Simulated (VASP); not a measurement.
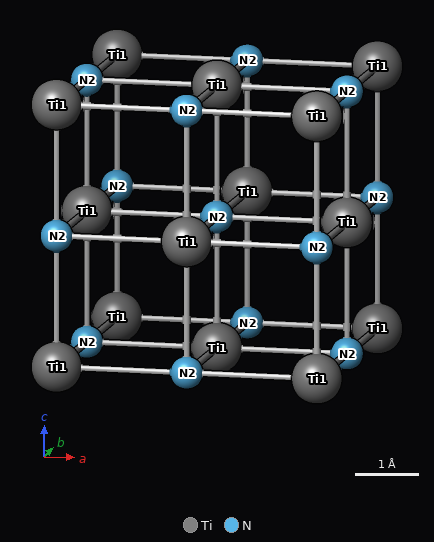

The structure (ball-and-stick view of the cell 4 times as large as that of the calculation, set on its symmetry axes, seen slightly off an axis; atoms are numbered from 1 in the order of the input). An atom can appear more than once, as a periodic image. Near neighbours in the periodic cell (some may lie outside the picture): Ti has 6 N at 2.12 Å; N has 6 Ti at 2.12 Å.

**Electronic-structure run, with input and output: TiN**

- system: TiN (Fm-3m, 2 atoms in the cell)
- method: Kohn-Sham DFT of a periodic cell, PBE, VASP PAW PBE potentials, recommended, no spin polarisation (VASP 6.6.1)

The structure derives from an entry of the Crystallography Open Database.

## OSZICAR
```
N       E                     dE             d eps       ncg     rms          rms(c)
DAV:   1     0.132328941202E+03    0.13233E+03   -0.83382E+03  2328   0.127E+03
DAV:   2    -0.168007814677E+02   -0.14913E+03   -0.14051E+03  2544   0.347E+02
DAV:   3    -0.246250264147E+02   -0.78242E+01   -0.77284E+01  2952   0.816E+01
DAV:   4    -0.248155129698E+02   -0.19049E+00   -0.19039E+00  2768   0.121E+01
DAV:   5    -0.248194821556E+02   -0.39692E-02   -0.39691E-02  2744   0.155E+00    0.183E+01
DAV:   6    -0.200300867416E+02    0.47894E+01   -0.13078E+01  3008   0.534E+01    0.687E+00
DAV:   7    -0.196793183384E+02    0.35077E+00   -0.16226E+00  2744   0.161E+01    0.502E+00
DAV:   8    -0.199227351238E+02   -0.24342E+00   -0.11252E+00  3032   0.156E+01    0.623E+00
DAV:   9    -0.196480339195E+02    0.27470E+00   -0.37316E-01  2624   0.951E+00    0.155E+00
DAV:  10    -0.196404525557E+02    0.75814E-02   -0.33360E-02  2768   0.209E+00    0.406E-01
DAV:  11    -0.196376868355E+02    0.27657E-02   -0.42994E-03  3352   0.823E-01    0.126E-01
DAV:  12    -0.196376862764E+02    0.55913E-06   -0.34041E-04  2480   0.169E-01    0.401E-02
DAV:  13    -0.196376869432E+02   -0.66681E-06   -0.43491E-05  2816   0.946E-02    0.144E-02
DAV:  14    -0.196376856043E+02    0.13389E-05   -0.49632E-06  2720   0.287E-02    0.118E-02
DAV:  15    -0.196376852375E+02    0.36681E-06   -0.13140E-06  2920   0.133E-02    0.406E-03
DAV:  16    -0.196376852101E+02    0.27344E-07   -0.11584E-07  2024   0.474E-03
   1 F= -.19637685E+02 E0= -.19637480E+02  d E =-.409973E-03
       N       E                     dE             ncg
DAV:   1    -0.341267894968E+04   -0.43097E+05     2304
DAV:   2    -0.132463864911E+05   -0.98337E+04     2536
DAV:   3    -0.137526856102E+05   -0.50630E+03     3080
DAV:   4    -0.137616624955E+05   -0.89769E+01     2592
DAV:   5    -0.137618444986E+05   -0.18200E+00     2688
DAV:   6    -0.137618488431E+05   -0.43445E-02     2784
DAV:   7    -0.137618489776E+05   -0.13450E-03     2848
DAV:   8    -0.137618489823E+05   -0.46384E-05     2824
DAV:   9    -0.137618489824E+05   -0.15629E-06     2184
DAV:  10    -0.137618489824E+05   -0.10570E-07     1624
       N       E                     dE             ncg
DAV:   1    -0.406905936386E+04   -0.58822E+05     2328
DAV:   2    -0.136897299978E+05   -0.96207E+04     2648
DAV:   3    -0.141516952469E+05   -0.46197E+03     2952
DAV:   4    -0.141595974387E+05   -0.79022E+01     2880
DAV:   5    -0.141597275234E+05   -0.13008E+00     2648
DAV:   6    -0.141597302393E+05   -0.27159E-02     2792
DAV:   7    -0.141597303102E+05   -0.70973E-04     2816
DAV:   8    -0.141597303123E+05   -0.20390E-05     2808
DAV:   9    -0.141597303123E+05   -0.56038E-07     2168
       N       E                     dE             ncg
DAV:   1     0.508100948405E+05   -0.54586E+04      200
DAV:   2     0.500640516272E+05   -0.74604E+03      240
DAV:   3     0.500313222319E+05   -0.32729E+02      232
DAV:   4     0.500308703346E+05   -0.45190E+00      216
DAV:   5     0.500308640745E+05   -0.62602E-02      232
DAV:   6     0.500308639433E+05   -0.13112E-03      240
DAV:   7     0.500308639399E+05   -0.33907E-05      240
DAV:   8     0.500308639399E+05   -0.95642E-07      240
```

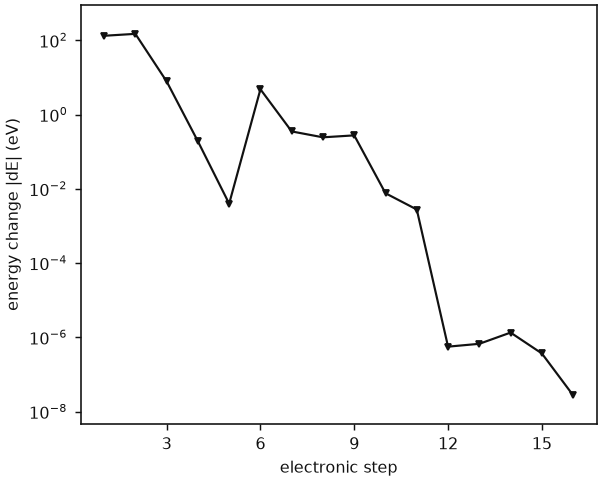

Convergence of the self-consistent field: energy change |dE| against the electronic step. It takes 16 electronic steps. The density is held fixed in the first few steps, and dE rises again when its update begins.

## Parts of OUTCAR
```
SYSTEM = TiN
   PREC = Accurate
   ENCUT = 520
   EDIFF = 1E-7
   ISMEAR = 0
   LREAL = .FALSE.
   LASPH = .TRUE.
   NELM = 60
   ISIF = 2
   GGA = PE

 ion  position               nearest neighbor table
   1  0.000  0.000  0.000-   2 2.12   2 2.12   2 2.12   2 2.12   2 2.12   2 2.12
   2  0.500  0.500  0.500-   1 2.12   1 2.12   1 2.12   1 2.12   1 2.12   1 2.12

  LATTYP: Found a face centered cubic cell.
 ALAT       =     4.2492728898

  Lattice vectors:

 A1 = (   0.0000000000,   2.1246364449,   2.1246364449)
 A2 = (   2.1246364449,   0.0000000000,   2.1246364449)
 A3 = (   2.1246364449,   2.1246364449,   0.0000000000)

Analysis of symmetry for initial positions (statically):
=====================================================================
 Subroutine PRICEL returns:
 Original cell was already a primitive cell.

 Routine SETGRP: Setting up the symmetry group for a
 face centered cubic supercell.

 Subroutine GETGRP returns: Found 48 space group operations
 (whereof 48 operations were pure point group operations)
 out of a pool of 48 trial point group operations.

The static configuration has the point symmetry O_h .

Analysis of symmetry for dynamics (positions and initial velocities):
=====================================================================
 Subroutine PRICEL returns:
 Original cell was already a primitive cell.

 Routine SETGRP: Setting up the symmetry group for a
 face centered cubic supercell.

 Subroutine GETGRP returns: Found 48 space group operations
 (whereof 48 operations were pure point group operations)
 out of a pool of 48 trial point group operations.

The dynamic configuration has the point symmetry O_h .

 Subroutine INISYM returns: Found 48 space group operations
 (whereof 48 operations are pure point group operations),
 and found     1 'primitive' translations

----------------------------------------------------------------------------------------

                                     Primitive cell

  volume of cell :      19.1816

  direct lattice vectors                    reciprocal lattice vectors
     0.000000000  2.124636445  2.124636445    -0.235334380  0.235334380  0.235334380
     2.124636445  0.000000000  2.124636445     0.235334380 -0.235334380  0.235334380
     2.124636445  2.124636445  0.000000000     0.235334380  0.235334380 -0.235334380

  length of vectors
     3.004689675  3.004689675  3.004689675     0.407611103  0.407611103  0.407611103

  position of ions in fractional coordinates (direct lattice)
     0.000000000  0.000000000  0.000000000
     0.500000000  0.500000000  0.500000000

  ion indices of the primitive-cell ions
   primitive index   ion index
                 1           1
                 2           2

----------------------------------------------------------------------------------------

 KPOINTS: Automatic mesh

Automatic generation of k-mesh.
 Grid dimensions read from file:
 generate k-points for:   12   12   12

 Generating k-lattice:

  Cartesian coordinates                     Fractional coordinates (reciprocal lattice)
    -0.019611198  0.019611198  0.019611198     0.083333333  0.000000000  0.000000000
     0.019611198 -0.019611198  0.019611198     0.000000000  0.083333333  0.000000000
     0.019611198  0.019611198 -0.019611198     0.000000000  0.000000000  0.083333333

  Length of vectors
     0.033967592  0.033967592  0.033967592

  Shift w.r.t. Gamma in fractional coordinates (k-lattice)
     0.000000000  0.000000000  0.000000000

 Subroutine IBZKPT returns following result:
 ===========================================

 Found     72 irreducible k-points:

 Following reciprocal coordinates:
            Coordinates               Weight
  0.000000  0.000000  0.000000      1.000000
  0.083333  0.000000  0.000000      8.000000
  0.166667  0.000000  0.000000      8.000000
  0.250000  0.000000  0.000000      8.000000
  0.333333  0.000000  0.000000      8.000000
  0.416667  0.000000  0.000000      8.000000
  0.500000  0.000000  0.000000      4.000000
  0.083333  0.083333  0.000000      6.000000
  0.166667  0.083333  0.000000     24.000000
  0.250000  0.083333  0.000000     24.000000
  0.333333  0.083333  0.000000     24.000000
  0.416667  0.083333  0.000000     24.000000
  0.500000  0.083333  0.000000     24.000000
 -0.416667  0.083333  0.000000     24.000000
 -0.333333  0.083333  0.000000     24.000000
 -0.250000  0.083333  0.000000     24.000000
 -0.166667  0.083333  0.000000     24.000000
 -0.083333  0.083333  0.000000     12.000000
  0.166667  0.166667  0.000000      6.000000
  0.250000  0.166667  0.000000     24.000000
  0.333333  0.166667  0.000000     24.000000
  0.416667  0.166667  0.000000     24.000000
  0.500000  0.166667  0.000000     24.000000
 -0.416667  0.166667  0.000000     24.000000
 [... further k-points ...]
   k-points           NKPTS =     72   k-points in BZ     NKDIM =     72   number of bands    NBANDS=     16
   number of dos      NEDOS =    301   number of ions     NIONS =      2
   total plane-waves  NPLWV =  13824
   dimension x,y,z NGX =    24 NGY =   24 NGZ =   24
   dimension x,y,z NGXF=    48 NGYF=   48 NGZF=   48
   ions per type =               1   1
   NGX,Y,Z   is equivalent  to a cutoff of  13.28, 13.28, 13.28 a.u.
   NGXF,Y,Z  is equivalent  to a cutoff of  26.56, 26.56, 26.56 a.u.
 SYSTEM =  TiN
   PREC   = accura    normal or accurate (medium, high low for compatibility)
   ISTART =      0    job   : 0-new  1-cont  2-samecut
   ICHARG =      2    charge: 1-file 2-atom 10-const
   ISPIN  =      1    spin polarized calculation?
   LNONCOLLINEAR =      F non collinear calculations
   LSORBIT =      F    spin-orbit coupling
   LASPH  =      T    aspherical Exc in radial PAW
   ENCUT  =  520.0 eV  38.22 Ry    6.18 a.u.   5.59  5.59  5.59*2*pi/ulx,y,z
   NELM   =     60;   NELMIN=  2; NELMDL= -5     # of ELM steps
   EDIFF  = 0.1E-06   stopping-criterion for ELM
   LREAL  =      F    real-space projection
   EDIFFG = 0.1E-05   stopping-criterion for IOM
   NSW    =      0    number of steps for IOM
   IBRION =     -1    ionic relax: 0-MD 1-quasi-New 2-CG
   NFREE  =      0    steps in history (QN), initial steepest desc. (CG)
   ISIF   =      2    stress and relaxation
   ISYM   =      2    0-nonsym 1-usesym 2-fastsym
   POTIM  = 0.5000    time-step for ionic-motion
   TEBEG  =    0.0;   TEEND  =   0.0 temperature during run
   PSTRESS=    0.0 pullay stress
   NELECT =      17.0000    total number of electrons
   NUPDOWN=      -1.0000    fix difference up-down
   EMIN   =  10.00;   EMAX   =-10.00  energy-range for DOS
   EFERMI =   0.00;   METHOD = LEGACY
   ISMEAR =     0;   SIGMA  =   0.02  broadening in eV -4-tet -1-fermi 0-gaus
   EFERMI_NEDOS =   21; number of points for ismear=-14 and -15
   IALGO  =     38    algorithm
   IMIX   =      4    mixing-type and parameters
     AMIX     =   0.40;   BMIX     =  1.00
     AMIX_MAG =   1.60;   BMIX_MAG =  1.00
  volume/ion in A,a.u.               =       9.59        64.72
  Fermi-wavevector in a.u.,A,eV,Ry     =   1.572521  2.971634 33.644799  2.472823
  Thomas-Fermi vector in A             =   2.673943
   LORBIT       =      0    0 simple, 1 ext, 2 COOP (PROOUT), +10 PAW based schemes
   GGA     = PE    functional components
   LHFCALC =     F    Hartree Fock is set to
   AEXX    =    0.0000 exact exchange contribution
   IVDW    =     0    specifies the selected vdW correction
   LEPSILON=     F    determine dielectric tensor
   LRPA    =     F    only Hartree local field effects (RPA)
 non-spin polarized calculation
 Gauss-broadening in eV      SIGMA  =   0.02
  energy-cutoff  :      520.00
  volume of cell :       19.18
 maximum number of plane-waves:       533
 NGX is ok and might be reduce to    24
   NGX = 11   NGY = 11   NGZ = 11

 number of electron      17.0000002 magnetization

 Free energy of the ion-electron system (eV)
  ---------------------------------------------------
  ext. energy  EPLUGINS =         0.00000000
  ---------------------------------------------------
  free energy    TOTEN  =       -19.63768521 eV

  energy without entropy =      -19.63727524  energy(sigma->0) =      -19.63748022

 E-fermi :  11.3216     XC(G=0): -12.9911     alpha+bet :-19.1745

 val. band max:       11.3165175404   @ k =   0.5000   0.2500   0.0833
 cond. band min:      11.3267104524   @ k =   0.1667   0.0000   0.0000
 fundamental gap:      0.0101929120
 Fermi energy:        11.3215510708

 k-point     1 :       0.0000    0.0000    0.0000
  band No.  band energies     occupation
      1     -46.5088      2.00000
      2     -22.4917      2.00000
      3     -22.4917      2.00000
      4     -22.4917      2.00000
      5      -5.6925      2.00000
      6       9.3402      2.00000
      7       9.3402      2.00000
      8       9.3402      2.00000
      9      10.7628      2.00000
     10      10.7628      2.00000
     11      10.7628      2.00000
     12      11.9440      0.00000
     13      11.9440      0.00000
     14      16.7230      0.00000
     15      24.5324      0.00000
     16      31.0448      0.00000

 k-point     2 :       0.0833    0.0000    0.0000
  band No.  band energies     occupation
      1     -46.5025      2.00000
      2     -22.5360      2.00000
      3     -22.4954      2.00000
      4     -22.4954      2.00000
      5      -5.5591      2.00000
      6       8.6163      2.00000
      7       8.8058      2.00000
      8       8.8058      2.00000
      9      10.9477      2.00000
     10      10.9477      2.00000
     11      11.1113      2.00000
     12      12.5168      0.00000
     13      12.5168      0.00000
     14      17.0891      0.00000
     15      24.6181      0.00000
     16      30.8562      0.00000

 k-point     3 :       0.1667    0.0000    0.0000
  band No.  band energies     occupation
      1     -46.4854      2.00000
      2     -22.6553      2.00000
      3     -22.5056      2.00000
      4     -22.5056      2.00000
      5      -5.1816      2.00000
      6       7.2730      2.00000
      7       7.9000      2.00000
      8       7.9000      2.00000
      9      11.3267      0.71524
     10      11.3267      0.71523
     11      11.5774      0.00000
     12      13.6765      0.00000
     13      13.6765      0.00000
     14      17.9304      0.00000
     15      24.5781      0.00000
     16      30.1419      0.00000

 k-point     4 :       0.2500    0.0000    0.0000
  band No.  band energies     occupation
      1     -46.4618      2.00000
      2     -22.8145      2.00000
      3     -22.5193      2.00000
      4     -22.5193      2.00000
      5      -4.6261      2.00000
      6       5.8527      2.00000
      7       7.0762      2.00000
      8       7.0762      2.00000
      9      11.8432      0.00000
     10      11.8432      0.00000
     11      12.0674      0.00000
     12      14.9115      0.00000
     13      14.9115      0.00000
     14      18.6531      0.00000
     15      24.2304      0.00000
     16      28.8498      0.00000

 k-point     5 :       0.3333    0.0000    0.0000
  band No.  band energies     occupation
      1     -46.4382      2.00000
      2     -22.9697      2.00000
      3     -22.5330      2.00000
      4     -22.5330      2.00000
      5      -4.0022      2.00000
      6       4.5878      2.00000
      7       6.4478      2.00000
      8       6.4478      2.00000
      9      12.4061      0.00000
     10      12.4061      0.00000
     11      12.6763      0.00000
     12      16.0008      0.00000
     13      16.0008      0.00000
     14      18.5971      0.00000
     15      24.2481      0.00000
     16      27.4077      0.00000

 [... the levels of 18 k-points are left out ...]

 k-point    24 :      -0.4167    0.1667    0.0000
  band No.  band energies     occupation
      1     -46.4053      2.00000
      2     -23.0534      2.00000
      3     -22.6560      2.00000
      4     -22.5687      2.00000
      5      -3.4531      2.00000
      6       3.9190      2.00000
      7       5.9667      2.00000
      8       6.1273      2.00000
      9      12.6187      0.00000
     10      12.9375      0.00000
     11      13.4507      0.00000
     12      15.7923      0.00000
     13      16.7557      0.00000
     14      19.4118      0.00000
     15      24.2868      0.00000
     16      25.3068      0.00000

 [... further k-points ...]

------------------------ aborting loop because EDIFF is reached ----------------------------------------

  FORCE on cell =-STRESS in cart. coord.  units (eV):
  Direction    XX          YY          ZZ          XY          YZ          ZX
  --------------------------------------------------------------------------------------
  -------------------------------------------------------------------------------------
  Total       -0.0033781     -0.0033781     -0.0033781      0.0000000     -0.0000000      0.0000000
  in kB       -0.2821626     -0.2821626     -0.2821626      0.0000000     -0.0000000      0.0000000
  external PRESSURE =      -0.2821626 kB  Pullay stress =       0.0000000 kB

 VOLUME and BASIS-vectors are now :
 -----------------------------------------------------------------------------
  energy-cutoff  :      520.00
  volume of cell :       19.18
      direct lattice vectors                 reciprocal lattice vectors
     0.000000000  2.124636445  2.124636445    -0.235334380  0.235334380  0.235334380
     2.124636445  0.000000000  2.124636445     0.235334380 -0.235334380  0.235334380
     2.124636445  2.124636445  0.000000000     0.235334380  0.235334380 -0.235334380

 POSITION                                       TOTAL-FORCE (eV/Angst)
 -----------------------------------------------------------------------------------
      0.00000      0.00000      0.00000        -0.000000      0.000000     -0.000000
      2.12464      2.12464      2.12464         0.000000      0.000000      0.000000
 -----------------------------------------------------------------------------------
    total drift:                                0.000000     -0.000000     -0.000000

  FREE ENERGIE OF THE ION-ELECTRON SYSTEM (eV)
  ---------------------------------------------------
  free  energy   TOTEN  =       -19.6376852101 eV

  energy  without entropy=      -19.6372752370  energy(sigma->0) =      -19.63748022
```

## CONTCAR
```
TiN
   1.00000000000000
     0.0000000000000000    2.1246364449000001    2.1246364449000001
     2.1246364449000001    0.0000000000000000    2.1246364449000001
     2.1246364449000001    2.1246364449000001    0.0000000000000000
  Ti              N
     1     1
Direct
     0.0000000000000000    0.0000000000000000    0.0000000000000000
     0.5000000000000000    0.5000000000000000    0.5000000000000000

  0.00000000E+00  0.00000000E+00  0.00000000E+00
  0.00000000E+00  0.00000000E+00  0.00000000E+00
```

This output came from the following input.

## INCAR
```
SYSTEM = TiN
PREC = Accurate ; ENCUT = 520
EDIFF = 1E-7 ; ISMEAR = 0
SIGMA = 0.02 ; LREAL = .FALSE.
LASPH = .TRUE. ; NELM = 60
ALGO = Normal ; ISIF = 2
LWAVE = .FALSE. ; LCHARG = .FALSE.
LMAXMIX = 4 ; GGA = PE
NBANDS = 16
```

## KPOINTS
```
Automatic mesh
0
G
  12 12 12
  0 0 0
```

## KPOINTS_OPT
```
path GXWKGLUWLK,UX
15
line-mode
reciprocal
 0.0000000000  0.0000000000  0.0000000000  G
 0.5000000000  0.0000000000  0.5000000000  X

 0.5000000000  0.0000000000  0.5000000000  X
 0.5000000000  0.2500000000  0.7500000000  W

 0.5000000000  0.2500000000  0.7500000000  W
 0.3750000000  0.3750000000  0.7500000000  K

 0.3750000000  0.3750000000  0.7500000000  K
 0.0000000000  0.0000000000  0.0000000000  G

 0.0000000000  0.0000000000  0.0000000000  G
 0.5000000000  0.5000000000  0.5000000000  L

 0.5000000000  0.5000000000  0.5000000000  L
 0.6250000000  0.2500000000  0.6250000000  U

 0.6250000000  0.2500000000  0.6250000000  U
 0.5000000000  0.2500000000  0.7500000000  W

 0.5000000000  0.2500000000  0.7500000000  W
 0.5000000000  0.5000000000  0.5000000000  L

 0.5000000000  0.5000000000  0.5000000000  L
 0.3750000000  0.3750000000  0.7500000000  K

 0.6250000000  0.2500000000  0.6250000000  U
 0.5000000000  0.0000000000  0.5000000000  X
```

## POSCAR
```
TiN                                     
1.0
    0.0000000000      2.1246364449      2.1246364449
    2.1246364449     -0.0000000000      2.1246364449
    2.1246364449      2.1246364449      0.0000000000
  Ti              N             
     1     1
Direct
     0.0000000000000000    0.0000000000000000    0.0000000000000000
     0.5000000000000000    0.5000000000000000    0.5000000000000000
```

Launch command:
```bash
cat potpaw_PBE.64/Ti_sv/POTCAR potpaw_PBE.64/N/POTCAR > POTCAR
mpirun -np 1 vasp_std > vasp.out
```

## Key numbers

| quantity | value |
| --- | --- |
| outcome | converged |
| space group (tolerance 0.01 Å) | Fm-3m (225) |
| electrons treated | 17 |
| free energy | −19.6377 eV |
| gap on the k-point mesh | none (metallic) |
| gap on the band path | 0.00 eV |
| pressure | −0.03 GPa |
| largest force (length of the vector) | under 0.001 eV/Å |
| hardware | 1 thread of Intel Xeon (Sapphire Rapids), 360 GiB of memory available, shared host |
| wall time | 31 s |
| peak memory | 0.16 GiB |

## Remarks

The cell holds an odd number of electrons but the run has no spin polarisation.
